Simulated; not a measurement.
# TiSi2 (Immm): further runs

One crystal, TiSi2, is run at these levels: PBEsol; tasks: relaxation of cell and atoms.

All numbers are computed with an electronic-structure code; they aren't measurements. Logs are shortened: lines on timing, memory, paths and dates and some standing lists are left out, and cuts for length are marked.

## (1) The crystal as given

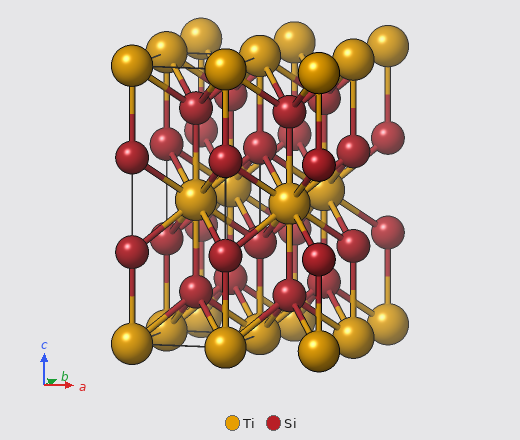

The structure, seen slightly off an axis (titanium amber, silicon red).

The cell comes from a database or a generator and needn't be the stable form of this composition.

## (2) Relaxation of cell and atoms, PBEsol, target pressure 10 GPa, at which the enthalpy is minimised

input.yaml

```yaml
crystal:
  lattice:
    - [-1.472872, 1.71213, 4.212083]
    - [1.472872, -1.71213, 4.212083]
    - [1.472872, 1.71213, -4.212083]
  atoms:
    - { symbol: Ti, position: [0.0, 0.0, 0.0] }
    - { symbol: Si, position: [0.670078, 0.670078, 0.0] }
    - { symbol: Si, position: [0.329922, 0.329922, 0.0] }
hamiltonian:
  xc: pbesol
  pseudopotentials: { kind: paw }
kpoints:
  mp_grid: { grid: [12, 12, 12] }
scf:
  occupations: { method: fermi_dirac, width: 0.05 }
output:
  forces: true
  stress: true
  eigenvalues: true
relax:
  f_tol: 0.01
  max_steps: 40
  cell: { stress_tol: 0.05, p_target: 10.0 }
```

Potentials or basis: built-in PAW.

Run with:

```console
> dft run input.yaml --threads 2 --pin off --max-ram 5632MiB --backend cpu --events-out ev --progress --plain --runs-dir out
```

Log:

```text
Warning: RAYON_NUM_THREADS=2 ignored (pool sized by the plan → 2); use --threads N
basis.fft_grid_basis auto: the FFT boxes are laid along the combinations [[1, 0, 1], [0, 1, 1], [0, 0, 1]] of the cell's own vectors, 3.424, 2.946 and 4.779 Å long. The dense box has 24×20×32 points. Along the cell's own vectors, as sized, it would have 32×32×32, 2.13 times as many. Of the 8 symmetry operations that the crystal satisfies within crystal.symmetry.tolerance (time reversal apart; of a slab, those that keep its plane) the dense box along the cell's own vectors carries 8, and the one as laid loses 6 of those. basis.fft_grid_basis: typed keeps the cell's own vectors: state it where this run's energies or levels are differenced outside the engine with another run's, or held beside a run that keeps those vectors.
Engine: dft, x86_64-unknown-linux-gnu
Pseudopotentials: kind: paw
Pseudopotential: Ti, paw, valence charge 12, recommended cutoff 420 eV (normal), Ti.paw
Pseudopotential: Si, paw, valence charge 4, recommended cutoff 420 eV (normal), Si.paw
Functional definition: PBEsol
  exchange = pbesol_x
  correlation = pbesol_c
Crystal: 3 atoms, lattice volume = 42.487 Å³
Basis set: ecut = 420 eV, 839 PW (Γ), FFT grids on a1+a3, a2+a3, a3, exchange–correlation on 48×40×64 points (8 copies of the dense FFT grid, shifted against one another)
Bands: 14, of which v1, the nominal top of the filled ones, is band 10 counted from 1 (9 counted from 0)
Symmetry: 8 space group operations
Space group: Immm (ITA 71), of the structure as read, at distance tolerance 3.5e-5 Å
k-points: 280 of 1728
Non-local potential: Ti, projectors of the file, l = 0: 3, l = 1: 2, l = 2: 3, l = 3: 1
Non-local potential: Si, projectors of the file, l = 0: 2, l = 1: 2, l = 2: 2
PAW form: soft (Blöchl's): semilocal exchange-correlation on the pseudo side does not see the compensation charge
PAW frozen core: Ti, regenerated for the run's functional, and the local potential with it (the file was generated under x = pbe(κ = 0.804, μ = 0.2195149727645171), c = pbe(β = 0.06672455060314922))
PAW frozen core: Si, regenerated for the run's functional, and the local potential with it (the file was generated under x = pbe(κ = 0.804, μ = 0.2195149727645171), c = pbe(β = 0.06672455060314922))
PAW one-centre angular grid: Ti, 590 points (default); XC on 64 Gauss nodes
PAW one-centre angular grid: Si, 110 points (default); XC on 64 Gauss nodes
Initial density: superposition of atomic densities (neutral atoms: chi_scale 0, normalization atom), corrected by the library's trained network
Initial wavefunctions: pseudopotential atomic-orbital guess
Functional: x = pbesol(κ = 0.804, μ = 0.12345679012345678), c = pbesol(β = 0.046)
SCF iter   1: F=—  HF=-3718.391108 eV  |F-HF|=—  |Δ(HF+E_count)|=         —  Δρ=5.34e-3  dr2=1.30e-2  ethr=1.77e-3  ⟨swp⟩=5.1  Hψ=21986  notcnv=0
preconditioner: auto → Kerker (q_TF=auto, 2.406 Å⁻¹)  [metal: Δε(μ)=0.023 eV  Ē_g=6.594 eV  σ=0.050 eV  W_gap=0.11  n_scr=10 (ndim 8)  ℏωp=19.7 eV  f_vac=0.000  D(μ)=1.37/eV (n_scr^D=10)]
SCF iter   2: F=—  HF=-3718.388326 eV  |F-HF|=—  |Δ(HF+E_count)|=   2.78e-3  Δρ=2.99e-3  dr2=4.89e-3  ethr=6.52e-5  ⟨swp⟩=2.0  Hψ=7175  notcnv=0
SCF iter   3: F=—  HF=-3718.387063 eV  |F-HF|=—  |Δ(HF+E_count)|=   1.26e-3  Δρ=9.68e-4  dr2=4.47e-4  ethr=2.44e-5  ⟨swp⟩=2.3  Hψ=5400  notcnv=0
SCF iter   4: F=—  HF=-3718.386973 eV  |F-HF|=—  |Δ(HF+E_count)|=   8.99e-5  Δρ=2.45e-4  dr2=2.23e-5  ethr=2.23e-6  ⟨swp⟩=3.0  Hψ=6712  notcnv=0
SCF iter   5: F=—  HF=-3718.386952 eV  |F-HF|=—  |Δ(HF+E_count)|=   2.05e-5  Δρ=4.84e-5  dr2=5.30e-7  ethr=1.11e-7  ⟨swp⟩=2.6  Hψ=5803  notcnv=0
SCF iter   6: F=-3718.386952 eV  HF=-3718.386952 eV  |F-HF|=1.28e-8  |Δ(HF+E_count)|=   5.66e-9  Δρ=7.45e-6  dr2=2.40e-8  ethr=5.00e-10  ⟨swp⟩=5.0  Hψ=17112  notcnv=0
SCF 1 converged in 6 iterations: F = -3718.386952 eV  dr2 = 2.40e-8
relax step   1: F+E_penalty+E_count = -3718.38695210 eV  Δ(F+E_penalty+E_count) = +0.000e0 eV  max|allowed force component| = 6.684e-2 eV/Å  Δτ_max = 0.0000 Å  P = -3.641 GPa  Ω = 42.487 Å³  (6 SCF iters, dr2 threshold 1.00e-7 eV, accepted)
[... 13 lines left out ...]
relax step   2: F+E_penalty+E_count = -3718.25816828 eV  Δ(F+E_penalty+E_count) = +1.288e-1 eV  max|allowed force component| = 1.798e-1 eV/Å  Δτ_max = 0.0141 Å  P = +14.757 GPa  Ω = 38.127 Å³  energy of the carried Pulay correction = +8.594e-4 eV  (6 SCF iters, dr2 threshold 3.00e-7 eV, accepted)
[... 13 lines left out ...]
relax step   5: F+E_penalty+E_count = -3718.32959197 eV  Δ(F+E_penalty+E_count) = +2.155e-3 eV  max|allowed force component| = 9.637e-5 eV/Å  Δτ_max = 0.0002 Å  P = +10.001 GPa  Ω = 39.027 Å³  energy of the carried Pulay correction = +6.744e-4 eV  (4 SCF iters, dr2 threshold 1.67e-7 eV, accepted)
[... 8 lines left out ...]
relax step   6: F+E_penalty+E_count = -3718.32969993 eV  Δ(F+E_penalty+E_count) = -1.080e-4 eV  max|allowed force component| = 2.810e-4 eV/Å  Δτ_max = 0.0001 Å  P = +9.999 GPa  Ω = 39.029 Å³  energy of the carried Pulay correction = +6.741e-4 eV  (4 SCF iters, dr2 threshold 8.21e-9 eV, accepted)
[... 8 lines left out ...]
relax step   7: F+E_penalty+E_count = -3718.32922564 eV  Δ(F+E_penalty+E_count) = +4.743e-4 eV  max|allowed force component| = 1.474e-4 eV/Å  Δτ_max = 0.0000 Å  P = +9.984 GPa  Ω = 39.029 Å³  stress off target by 1.66e-2 GPa  SCF on the basis re-selected at this cell (its energy is not comparable with the rows above)  (5 SCF iters)
basis re-selected at this cell: Δ(F+E_penalty+E_count) = +4.743e-4 eV, ΔP = -0.015 GPa vs the last step (what re-selecting the basis moved, of the pressure what is left beyond the Pulay correction that the steps carried, after the strain that the cell walked since its last selection, with what the two solves' SCF thresholds leave and, on support functions, any second-order correction that the steps lacked; it is no measure of the basis error at this ecutwfc). This SCF's stress stands 1.66e-2 GPa from its target on what of the cell is left free (relax.cell.stress_tol is 5.00e-2 GPa) and its largest allowed force component is 1.47e-4 eV/Å (relax.f_tol is 1.00e-2 eV/Å): within both
SCF converged after 5 iterations
Free energy (F): -3718.329226 eV
Harris-Foulkes:  -3718.329226 eV  (|F-HF|=1.82e-12)
Internal energy: -3718.319367 eV  (E = F + TS)
E sigma→0 (E₀):  -3718.324296 eV
Entropy (-TS):   -0.009859 eV (-3.286 meV/atom)
Fermi energy:    13.603931 eV
--- Per-component energies (eV) ---
  E_band       = -84.406527
  E_kinetic    = 365.134731
  E_local      = -981.108898  (includes V_loc(G=0)·N_el)
  E_nonlocal   = 60.287914
  E_hartree    = 435.358833
  E_xc         = -212.317014
  E_vxc        = -223.380663  (∫ρ·V_xc dr)
  E_paw        = -2020.639522  (= ΣΔE_a)
  E_vpaw       = -176.057467  (= ΣTr[D̂ρ^β])
  E_aug_tail   = 0.000132  (compensation charges beyond the density's cutoff)
  E_ewald      = -1365.238048
  E_core_change = 0.202506  (= ΣΔE_core)
  E_smearing   = -0.009859  (= −TS)
  E_closure    = 0.000000  (closes the sum)
  Σ components = -3718.329226   (vs F -3718.329226, Δ=0.00e0)
--- Forces (eV/Å), atoms counted from 1 ---
  atom   1  Ti     0.00000000     0.00000000     0.00000000
  atom   2  Si     0.00000000     0.00000000    -0.00014739
  atom   3  Si     0.00000000     0.00000000     0.00014739
  max |Σ_I F_I| component: 0.00e0 eV/Å
--- Stress (GPa, compression-positive) ---
        9.984042       0.000000       0.000000
        0.000000       9.983455       0.000000
        0.000000       0.000000       9.983425
  P = ⅓ Tr σ = 9.9836 GPa (99.836 kbar)
--- Band table (eV; the first three rows and the last of 280) ---
  k-point 0: bands = ["-42.1112", "-18.5915", "-18.5574", "-18.2519", "0.4870", "8.5153", "9.5807", "11.2774", "12.8510", "14.4971", "15.7559", "16.2811", "17.0120", "17.8487"]
  k-point 1: bands = ["-42.1069", "-18.5866", "-18.5629", "-18.2835", "0.7098", "8.7037", "9.4387", "11.1098", "12.8471", "13.9017", "15.3850", "16.1177", "17.5962", "17.7794"]
  k-point 2: bands = ["-42.0952", "-18.5770", "-18.5733", "-18.3685", "1.3654", "9.0682", "9.1703", "10.7576", "12.8554", "12.8665", "14.1184", "16.5428", "17.5670", "18.0302"]
  k-point 279: bands = ["-42.1107", "-18.6088", "-18.5585", "-18.2524", "1.7502", "4.4296", "12.1273", "12.2728", "13.1525", "14.0777", "15.8120", "16.3481", "16.4135", "17.7081"]
--- Relaxed structure (6 steps of the walk, 6 accepted, 1 SCFs on fresh bases) ---
  F+E_penalty+E_count = -3718.32922564 eV   max|allowed force component| = 1.474e-4 eV/Å   (the final SCF, on the basis selected at the relaxed cell)
  cell:  # Å, volume = 39.0289 Å³
    - [-1.4296197986669634, 1.6680890585783419, 4.09153918873862]
    - [1.4296197986669634, -1.6680890585783419, 4.09153918873862]
    - [1.4296197986669634, 1.6680890585783419, -4.09153918873862]
  atoms:
    - { symbol: Ti, position: [6.810450430427328e-20, 6.810450430427348e-20, 1.975236240484649e-34] }
    - { symbol: Si, position: [0.6699536948100352, 0.6699536948100352, -5.263644349583819e-34] }
    - { symbol: Si, position: [0.3300463051899646, 0.3300463051899646, -4.4360099281343245e-34] }
```

Wall time 71 s (2 threads of Intel Xeon at 2.50GHz (Skylake/Cascade Lake), shared host); peak memory 0.5 GiB.

Results:

```
Free energy                                            : -3718.3292 eV
Relaxed volume                                         : 13.01 Å³/atom
Relaxed cell                                           : a = 4.644 Å, b = 4.644 Å, c = 4.644 Å, α = 144.14°, β = 137.90°, γ = 56.47°
Space group after relaxing                             : Immm (No. 71)
Energy change on relaxing (the enthalpy is what falls) : +19.2 meV/atom
Ionic steps                                            : 7
Pressure after relaxing                                : 10.0 GPa
Band gap on the k mesh                                 : none (metal or under the smearing width)
```

Step by step:
| step | energy change (eV) | largest force (eV/Å) | volume (Å³) |
| --- | --- | --- | --- |
| 1 | 0.0000 | 0.0668 | 42.49 |
| 2 | 0.1288 | 0.1798 | 38.13 |
| 3 | 0.0489 | 0.0398 | 39.17 |
| 4 | 0.0552 | 0.0001 | 39.06 |
| 5 | 0.0574 | 0.0001 | 39.03 |
| 6 | 0.0573 | 0.0003 | 39.03 |
| 7 | 0.0577 | 0.0001 | 39.03 |

Final structure:
```yaml
crystal:
  lattice:
    - [-1.42962, 1.66809, 4.09154]
    - [1.42962, -1.66809, 4.09154]
    - [1.42962, 1.66809, -4.09154]
  atoms:
    - { symbol: Ti, position: [0.00000, 0.00000, 0.00000] }
    - { symbol: Si, position: [0.66995, 0.66995, 0.00000] }
    - { symbol: Si, position: [0.33005, 0.33005, 0.00000] }
```

Caveat: the plane-wave basis is chosen anew once the cell has moved, so the energies of steps on either side of that aren't comparable. Zero-point motion and thermal expansion aren't in these numbers.

## (3) Relaxation of cell and atoms, PBEsol, target pressure 20 GPa, at which the enthalpy is minimised

input.yaml, as its differences from that of step 2:

```diff
@@ -23,2 +23,2 @@
   max_steps: 40
-  cell: { stress_tol: 0.05, p_target: 10.0 }
+  cell: { stress_tol: 0.05, p_target: 20.0 }
```

Potentials or basis: built-in PAW.

Run with:

```console
> dft run input.yaml --threads 2 --pin off --max-ram 5632MiB --backend cpu --events-out ev --progress --plain --runs-dir out
```

Run time: 71 s. Hardware: 2 threads of Intel Xeon at 2.50GHz (Skylake/Cascade Lake), shared host; peak memory 0.5 GiB.

Results (log left out):

- Free energy: -3718.1598 eV
- Relaxed volume: 12.40 Å³/atom
- Relaxed cell: a = 4.576 Å, b = 4.576 Å, c = 4.576 Å, α = 144.31°, β = 137.89°, γ = 56.36°
- Space group after relaxing: Immm (No. 71)
- Energy change on relaxing (the enthalpy is what falls): +75.7 meV/atom
- Ionic steps: 7
- Pressure after relaxing: 20.0 GPa
- Band gap on the k mesh: none (metal or under the smearing width)

The path:
| step | energy change (eV) | largest force (eV/Å) | volume (Å³) |
| --- | --- | --- | --- |
| 1 | 0.0000 | 0.0668 | 42.49 |
| 2 | 0.2988 | 0.2475 | 36.69 |
| 3 | 0.2117 | 0.0664 | 37.32 |
| 4 | 0.2261 | 0.0078 | 37.20 |
| 5 | 0.2271 | 0.0009 | 37.19 |
| 6 | 0.2265 | 0.0001 | 37.19 |
| 7 | 0.2272 | 0.0002 | 37.19 |

Final structure:
```
Ti Si
1.0
    -1.40230    1.64399    4.03331
     1.40230   -1.64399    4.03331
     1.40230    1.64399   -4.03331
Ti Si
1 2
Direct
  0.00000 0.00000 0.00000
  0.67026 0.67026 0.00000
  0.32974 0.32974 0.00000
```

Levels at points of the mesh, in eV from the Fermi level:
```
              k point  band 7  band 8  band 9  band 10  band 11  band 12  band 13  band 14
   (0.00, 0.00, 0.00)   -4.01   -2.47   -0.84     1.01     2.15     2.85     3.58     4.49
  (0.00, 0.00, -0.50)   -5.54   -4.46   -3.18    -1.57    -0.53     3.37     3.47     3.56
  (0.00, -0.50, 0.00)   -3.75   -3.62   -1.12    -0.57     0.99     3.04     4.07     4.56
 (0.00, -0.50, -0.50)   -4.63   -3.98   -0.84     1.19     2.39     3.03     4.25     4.41
(-0.50, -0.50, -0.50)   -1.62   -1.38   -0.54     0.46     2.36     2.92     3.08     4.28
```

Caveat: the plane-wave basis is chosen anew once the cell has moved, so the energies of steps on either side of that aren't comparable.

## (4) Relaxation of cell and atoms, PBEsol, target pressure 30 GPa, at which the enthalpy is minimised

input.yaml, as its differences from that of step 3:

```diff
@@ -20,2 +20,6 @@
   eigenvalues: true
+  write_density: true
+  write_potential: true
+  elf: true
+  volumetric_format: npy
 relax:
@@ -23,2 +27,2 @@
   max_steps: 40
-  cell: { stress_tol: 0.05, p_target: 20.0 }
+  cell: { stress_tol: 0.05, p_target: 30.0 }
```

Run with:

```console
> dft run input.yaml --threads 2 --pin off --max-ram 5632MiB --backend cpu --events-out ev --progress --plain --runs-dir out
```

Run time: 85 s. Hardware: 2 threads of Intel Xeon at 2.50GHz (Skylake/Cascade Lake), shared host; peak memory 0.52 GiB.

It converged, with:

* Free energy: -3717.9296 eV
* Relaxed volume: 11.90 Å³/atom
* Relaxed cell: a = 4.519 Å, b = 4.519 Å, c = 4.519 Å, α = 144.45°, β = 137.87°, γ = 56.27°
* Space group after relaxing: Immm (No. 71)
* Energy change on relaxing (the enthalpy is what falls): +152.5 meV/atom
* Ionic steps: 7
* Pressure after relaxing: 30.0 GPa
* Band gap on the k mesh: none (metal or under the smearing width)

Step by step:
```csv
step,energy change (eV),largest force (eV/Å),volume (Å³)
1,0.0000,0.0668,42.49
2,0.3073,0.2113,36.62
3,0.4981,0.0831,35.49
4,0.4569,0.0342,35.71
5,0.4569,0.0057,35.71
6,0.4565,0.0004,35.71
7,0.4574,0.0003,35.71
```

Final structure:
```yaml
crystal:
  lattice:
    - [-1.37940, 1.62406, 3.98477]
    - [1.37940, -1.62406, 3.98477]
    - [1.37940, 1.62406, -3.98477]
  atoms:
    - { symbol: Ti, position: [0.00000, 0.00000, 0.00000] }
    - { symbol: Si, position: [0.67044, 0.67044, 0.00000] }
    - { symbol: Si, position: [0.32956, 0.32956, 0.00000] }
```

Levels at points of the mesh, in eV from the Fermi level:
| k point | band 6 | band 7 | band 8 | band 9 | band 10 | band 11 | band 12 | band 13 | band 14 |
| --- | --- | --- | --- | --- | --- | --- | --- | --- | --- |
| (0.00, 0.00, 0.00) | -5.48 | -4.00 | -2.59 | -0.92 | 1.12 | 2.13 | 3.00 | 3.73 | 4.70 |
| (0.00, 0.00, -0.50) | -6.18 | -5.69 | -4.40 | -3.27 | -1.67 | -0.48 | 3.57 | 3.64 | 3.68 |
| (0.00, -0.50, 0.00) | -8.61 | -3.78 | -3.71 | -1.19 | -0.63 | 0.98 | 3.11 | 4.26 | 4.69 |
| (0.00, -0.50, -0.50) | -10.04 | -4.73 | -4.07 | -0.90 | 1.29 | 2.51 | 3.16 | 4.46 | 4.50 |
| (-0.50, -0.50, -0.50) | -9.54 | -1.75 | -1.42 | -0.62 | 0.44 | 2.49 | 3.08 | 3.33 | 4.43 |

Axes a, b and c in the maps are those of the conventional cell.

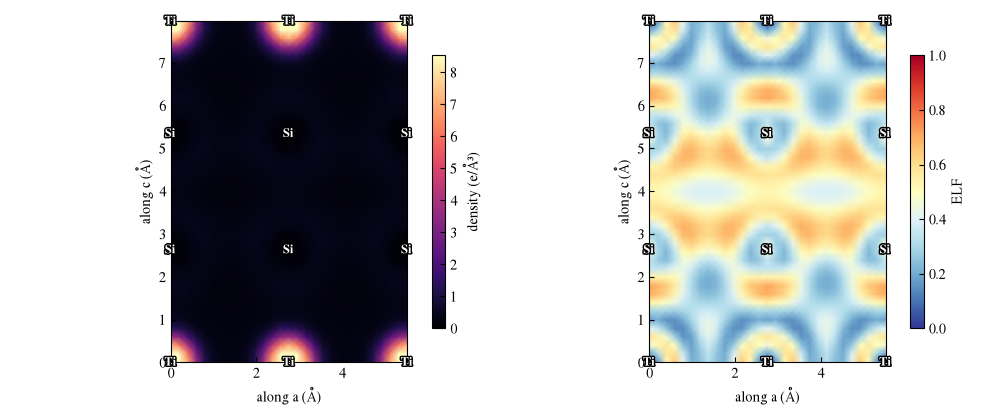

Density (left) and ELF (right) in the ac plane at y = 0.000 (fractional), which holds Ti and Si. Only atoms in the plane are labelled; the density scale stops at 8.53 e/Å³. Both are smooth pseudo-fields of the valence electrons: close to the nuclei they are not physical.

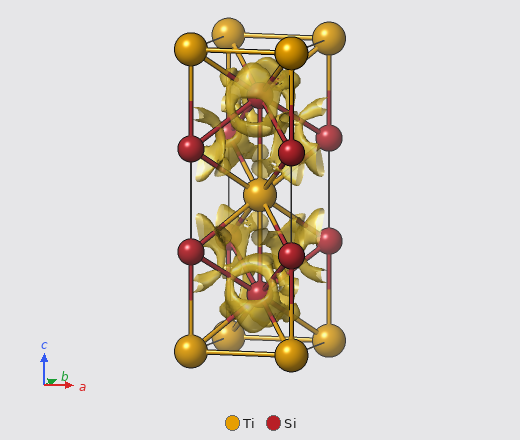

Surface of ELF = 0.66, just under the lower of the main maxima, in one cell; it is cut at the cell's faces.

The highest ELF values outside the cores: 0.76 beside Si, off the lines to its neighbours, 1.0 Å from Si; 0.72 on the Si–Ti line, 0.9 Å from Si; 0.71 in the shell around Si, 0.8 Å from Si.

Caveat: the volume moved by over 15 % within the run, which can make the end points rough; the plane-wave basis is chosen anew once the cell has moved, so the energies of steps on either side of that aren't comparable.

## (5) Overview

| cell | target pressure (GPa) | gap on the mesh (eV) | pressure (GPa) |
| --- | --- | --- | --- |
| relaxed to 10 GPa | 10 | none | 10.0 |
| relaxed to 20 GPa | 20 | none | 20.0 |
| relaxed to 30 GPa | 30 | none | 30.0 |

Alike in all rows: task relaxation of cell and atoms; level PBEsol; potentials or basis built-in PAW; no spin polarisation; k mesh 12 × 12 × 12; cutoff (eV) 420; smearing fermi-dirac 0.05 eV.

Caveats: the plane-wave basis is chosen anew once the cell has moved, so the energies of steps on either side of that aren't comparable; the volume moved by over 15 % within the run, which can make the end points rough (some runs).

Absolute energies hang on the potentials; compare differences alone.
